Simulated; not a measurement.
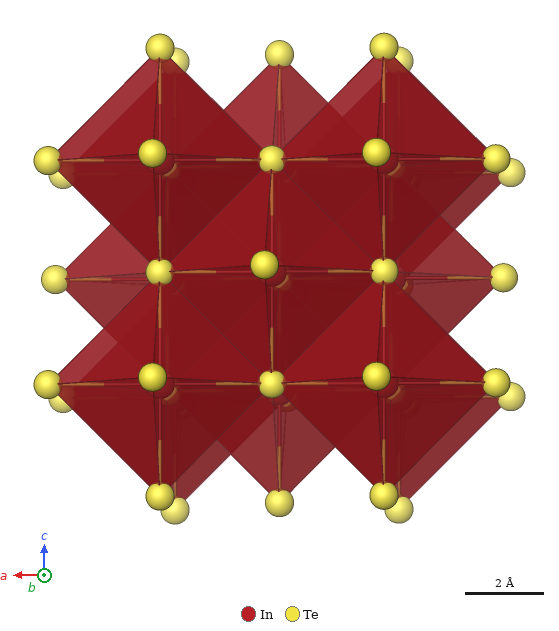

This is a symmetric starting cell of InTe. A polyhedral model of the conventional cell (4 times the calculation's cell), seen from a free direction. Lengths and directions refer to the drawn axes.

Level of theory: DFT r2SCAN, scalar-relativistic, plane waves, PAW. (plane-wave cutoff 500 eV; k-point mesh 12 × 12 × 12; occupations gaussian; smearing width 0.1 eV; no spin polarisation)

Change: All lengths are scaled by −0.6 % (volume −1.9 %), the atoms keeping their fractional coordinates. No relaxation follows. The starting cell wasn't computed here and needn't be at equilibrium, so pressure and forces aren't due to the change alone.

What is the effect?

Answer. The pressure is 21.1 GPa (not all of it need come from the change, since the unchanged cell can be under pressure at this level too). All forces vanish by symmetry. Among the bonded contacts that change: In–Te 2.885 → 2.866 Å. The space group stays Fm-3m (No. 225).

Time and hardware: the r2SCAN single point behind this (2 atoms in its input) needed 35 s of wall time on one thread (processor not recorded). Command: `dft run input.yaml --threads 1 --pin off --max-ram 1331MiB --backend cpu --events-out ev --progress --plain --runs-dir out`. The program was a development build.
